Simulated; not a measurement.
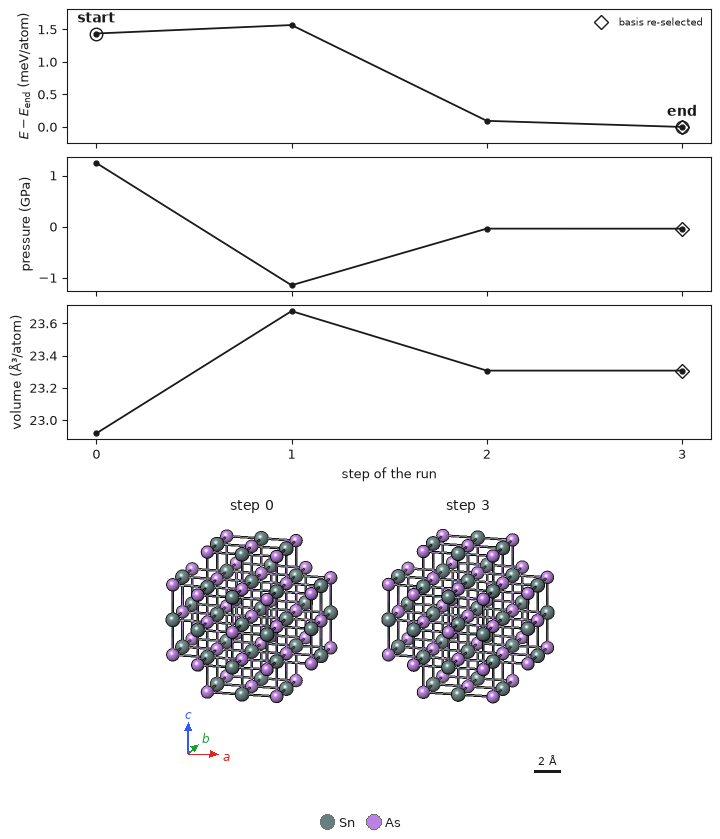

First and last geometry of a relaxation of solid SnAs (set up in Fm-3m), with the history of the run. Style: ball-and-stick. Shown: the conventional cell (4 times the calculation's cell), slightly off an axis. Lengths and directions refer to the drawn axes.

Level of theory: DFT PBEsol, scalar-relativistic, plane waves, PAW. Set-up: plane-wave cutoff 420 eV; k-point mesh 12 × 12 × 12; occupations gaussian; smearing width 0.1 eV; no spin polarisation; cell and atoms relaxed; force threshold 0.005 eV/Å; at most 80 steps.

### What do the curves and the structures tell?

It converged. The energy falls by 1.4 meV per atom in 2 accepted moves (3 points after the start). All forces vanish by symmetry, so only the cell relaxes. The pressure goes from 1.25 to −0.04 GPa. The SCF was repeated once at an unchanged geometry on a basis and grid sized afresh for the cell, which shifted the energy by 0.1 meV per atom at most. The atoms keep their places relative to the cell (all moves are under 0.005 Å). Cell: a = b = c 5.681 → 5.713 Å (+0.6 %). Volume +1.7 %. Among the contacts that change: As–Sn 2.841 → 2.856 Å. The space group stays Fm-3m (No. 225). The run took 14 s on 1 thread of Arm Neoverse V1, on a shared host, peak memory 0.37 GiB.

| step | E − E(0), meV/atom | pressure, GPa | volume, Å³/atom | note |
| --- | --- | --- | --- | --- |
| 0 | 0.00 | 1.25 | 22.918 |  |
| 1 | 0.13 | -1.14 | 23.677 |  |
| 2 | -1.34 | -0.04 | 23.308 |  |
| 3 | -1.44 | -0.04 | 23.308 | same geometry, new basis |
